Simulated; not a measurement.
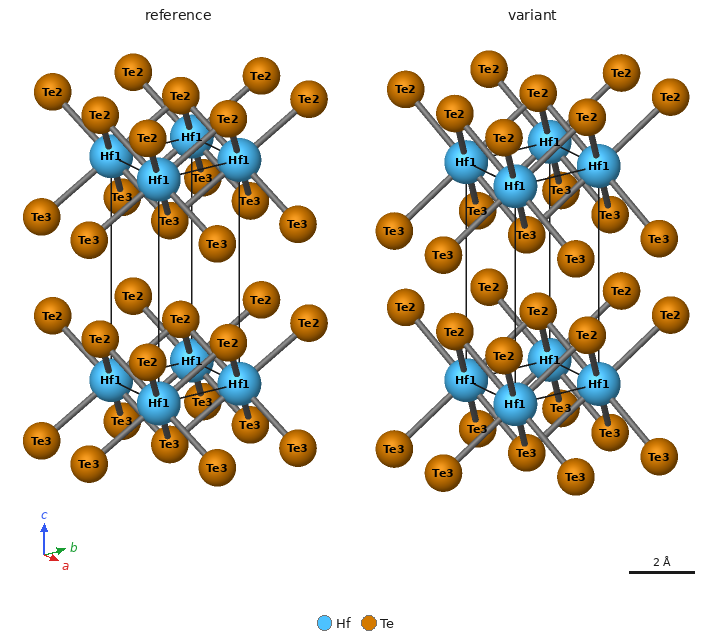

Left: a symmetric starting cell of HfTe$_{2}$. Right: the same structure after one change, at the same scale. The picture is a ball-and-stick view of the cell of the calculation, seen slightly off an axis.

Method: DFT PBEsol, scalar-relativistic, plane waves, PAW. Set-up: plane-wave cutoff 420 eV; k-point mesh 12 × 12 × 6; occupations gaussian; smearing width 0.1 eV; no spin polarisation.

Q: What was changed?

A: The cell is strained by −2.6 % along c and +3.4 % across it (volume +4.0 %) and the Te atoms are displaced by 0.30 Å relative to the cell: Te3 0.30 Å along −c. No relaxation follows. The starting cell wasn't computed here and needn't be at equilibrium, so the pressure needn't be due to the change alone.

Q: How do the computed properties respond?

A: The pressure is −10.6 GPa (not all of it need come from the change, since the unchanged cell can be under pressure at this level too). The principal stresses (compression positive) are −13.1 GPa along c and −9.4 GPa across it. The largest forces, 2.1 eV/Å, act on Te2 and Te3; on Te2 it points along −c. The forces point straight back along the displacements (cosine −1.00). Some distances before and after: Hf–Te 2.887 → 3.105 Å. The space group stays P-3m1 (No. 164).

Run time: the PBEsol single point behind this (3 atoms in its input) took 26 s of wall time on one thread (processor not recorded). Launch command: `dft run input.yaml --threads 1 --pin off --max-ram 1331MiB --backend cpu --events-out ev --progress --plain --runs-dir out`. The program was a development build.
